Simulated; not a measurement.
SnPt3: several calculations on one system

## 1. Relaxation

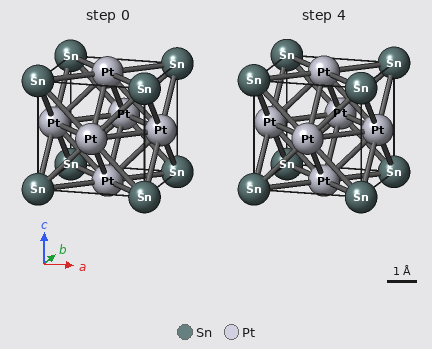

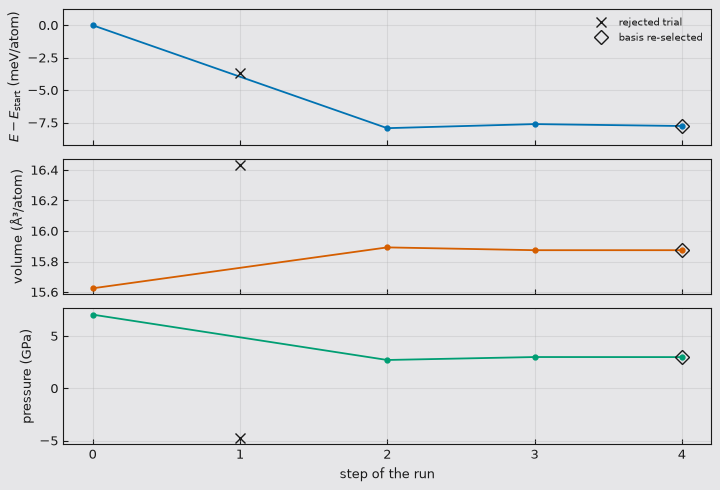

First and last geometry of a relaxation of a crystal of SnPt3 (set up in Pm-3m), with the history of the run. Style: ball-and-stick. Shown: the cell of the calculation, slightly off an axis.

Case: relaxed at 3 GPa.

Computed with DFT PBEsol, scalar-relativistic, plane waves, PAW. Set-up: plane-wave cutoff 420 eV; k-point mesh 10 × 10 × 10; occupations gaussian; smearing width 0.1 eV; target pressure 3 GPa; no spin polarisation; cell and atoms relaxed; force threshold 0.008 eV/Å; at most 50 steps.

Question: Did the run converge, and what did it change?

Answer: It converged. After 2 accepted moves (4 points after the start) the energy has fallen by 7.8 meV per atom. With the target pressure of 3 GPa, the enthalpy E + pV changes by −3.1 meV per atom. All forces vanish by symmetry, so only the cell relaxes. The pressure goes from 7.04 to 2.98 GPa. The line search rejected the trial step at point 1 of the run, counted from 0. The SCF was repeated once at an unchanged geometry on a basis and grid sized afresh for the cell, which shifted the energy by 0.1 meV per atom at most. No atom moves by more than 0.005 Å relative to the cell. The drawn cell changes as follows: a = b = c 3.968 → 3.989 Å (+0.5 %); the volume changes by +1.6 %. Among the contacts that change: Pt–Sn 2.806 → 2.821 Å, Pt–Pt 2.806 → 2.821 Å. The space group stays Pm-3m (No. 221).

## 2. Relaxation

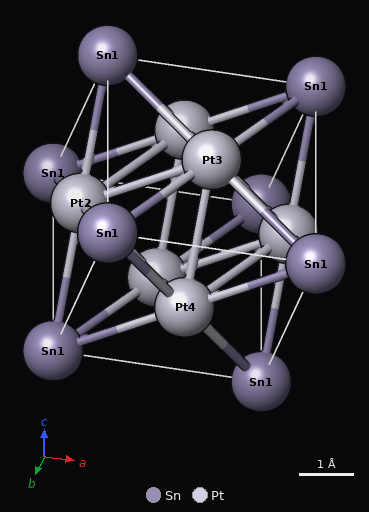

Solid SnPt$_{3}$ (set up in Pm-3m), before the relaxation. The picture is a ball-and-stick view of the cell of the calculation, seen from a free direction.

Case: relaxed at -3 GPa.

The calculation used DFT PBEsol, scalar-relativistic, plane waves, PAW.

The input:
```yaml
crystal:
  lattice:
    - [4.0440406747, 0.0, 0.0]
    - [0.0, 4.0440406747, 0.0]
    - [0.0, 0.0, 4.0440406747]
  atoms:
    - { symbol: Sn, position: [0.0, 0.0, 0.0] }
    - { symbol: Pt, position: [0.0, 0.5, 0.5] }
    - { symbol: Pt, position: [0.5, 0.0, 0.5] }
    - { symbol: Pt, position: [0.5, 0.5, 0.0] }
basis:
  ecutwfc: 420
kpoints:
  mp_grid: { grid: [10, 10, 10] }
hamiltonian:
  xc: pbesol
scf:
  occupations: { method: gaussian, width: 0.1 }
output:
  forces: true
  stress: true
  eigenvalues: true
relax:
  adjacent_minimum: "off"
  f_tol: 0.008
  max_steps: 50
  cell: { stress_tol: 0.08, p_target: -3.0 }
```

Run as
```bash
dft run input.yaml --threads 1 --pin off --max-ram 2560MiB --backend cpu --events-out ev --progress --plain --runs-dir out
```

> What does the optimiser find from here?

The energy falls by 6.8 meV per atom in 2 accepted moves (4 points after the start). With the target pressure of -3 GPa, the enthalpy E + pV changes by −2.3 meV per atom. All forces vanish by symmetry, so only the cell relaxes. Pressure: −6.00 GPa at the start and −3.00 GPa at the end. The line search rejected the trial step at point 1 of the run, counted from 0. At 1 point the geometry stayed and the basis and grid were re-selected for the new cell (energy shift of 0.1 meV per atom at most each time). The atoms keep their places relative to the cell (all moves are under 0.005 Å). Cell: a = b = c 4.044 → 4.024 Å (−0.5 %). Volume −1.5 %. Some distances before and after: Sn1–Pt2 2.860 → 2.846 Å, Pt2–Pt3 2.860 → 2.846 Å. The space group stays Pm-3m (No. 221). The run took 39 s on 1 thread of Arm Neoverse V2 (shared host), peak memory 0.41 GiB.

History of the run:

| step | E − E(0), meV/atom | pressure, GPa | volume, Å³/atom | note |
| --- | --- | --- | --- | --- |
| 0 | 0.00 | -6.00 | 16.534 |  |
| 1 | -3.87 | 5.22 | 15.733 | rejected |
| 2 | -6.55 | -3.24 | 16.312 |  |
| 3 | -6.92 | -3.00 | 16.294 |  |
| 4 | -6.79 | -3.00 | 16.294 | same geometry, new basis |

## 3. A change

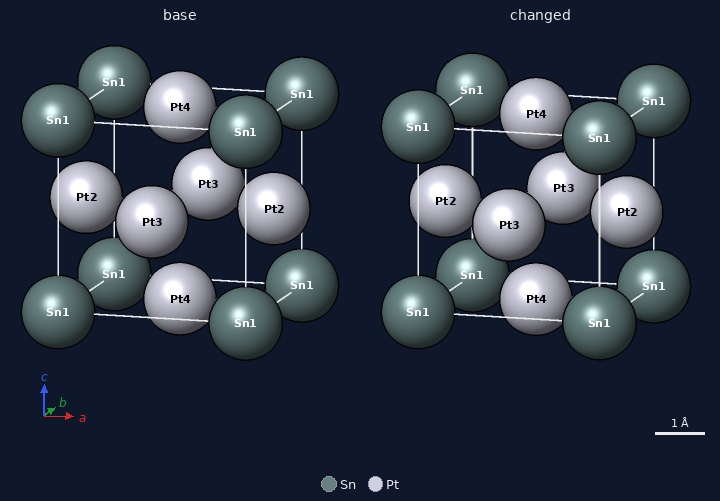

Left: solid SnPt₃ (set up in Pm-3m). Right: the same structure after one change, at the same scale. The picture is a spheres-only view of the cell of the calculation, seen slightly off an axis.

The calculation used DFT PBEsol, scalar-relativistic, plane waves, PAW. (plane-wave cutoff 420 eV; k-point mesh 10 × 10 × 10; occupations gaussian; smearing width 0.1 eV; no spin polarisation)

The crystal is put under a hydrostatic pressure of 30 GPa. Cell and atoms are relaxed at that pressure.

**How do the computed properties respond?**

The drawn cell changes as follows: a = b = c 4.006 → 3.875 Å (−3.3 %); the volume changes by −9.5 %. No atom moves by more than 0.005 Å relative to the cell. Among the bonded contacts that change: Pt–Sn 2.833 → 2.740 Å, Pt–Pt 2.833 → 2.740 Å. The space group stays Pm-3m (No. 221). Energy change: +129 meV per atom. The pressure goes from 0.0 to 30.0 GPa.

## 4. Series

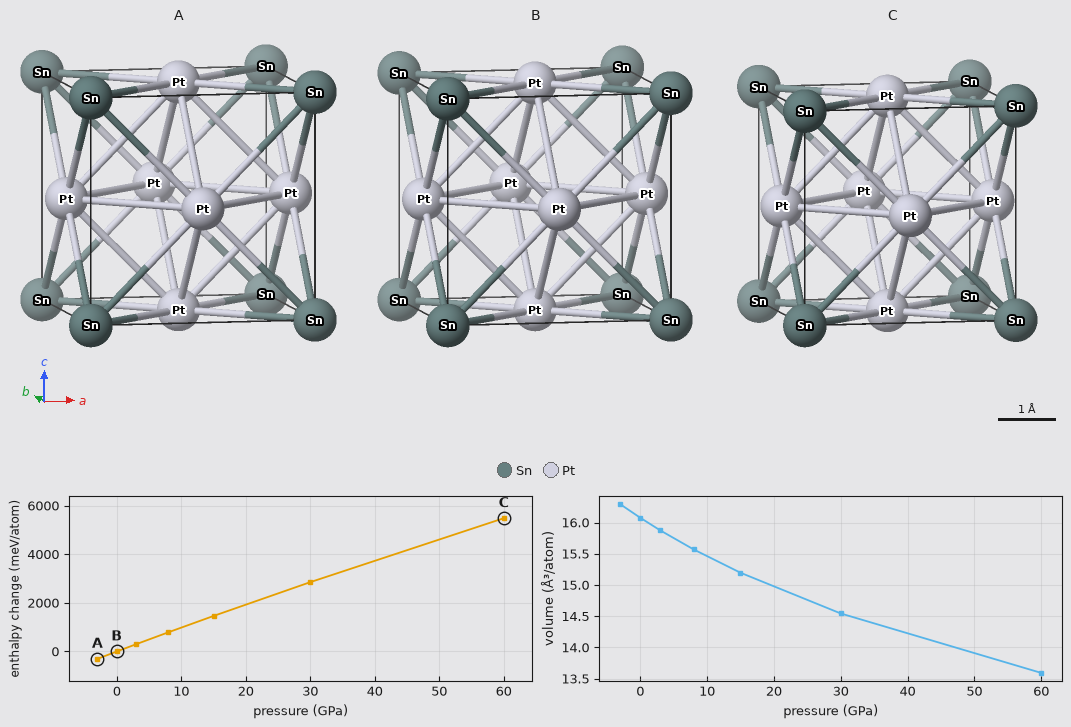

Members of a series of calculations on solid SnPt₃ (set up in Pm-3m), marked on the first curve. A ball-and-stick model of the cell of the calculation, seen slightly off an axis.

Computed with DFT PBEsol, scalar-relativistic, plane waves, PAW. (plane-wave cutoff 420 eV; occupations gaussian; smearing width 0.1 eV; no spin polarisation) The k-mesh is chosen for each cell (10×10×10, 12×12×12).

How does the crystal respond to pressure?

The structure is relaxed at several pressures. A (pressure −3.0 GPa): enthalpy change −303 meV/atom, volume 16.29 Å³ per atom. B (pressure 0.0 GPa): enthalpy change 0.0 meV/atom, volume 16.08 Å³ per atom. C (pressure 60.0 GPa): enthalpy change 5482 meV/atom, volume 13.59 Å³ per atom. The rest compares A with C. Cell: a = b = c 4.024 → 3.788 Å (−5.9 %). Volume −16.6 %. Among the bonded contacts that change: Pt–Sn 2.846 → 2.679 Å, Pt–Pt 2.846 → 2.679 Å.
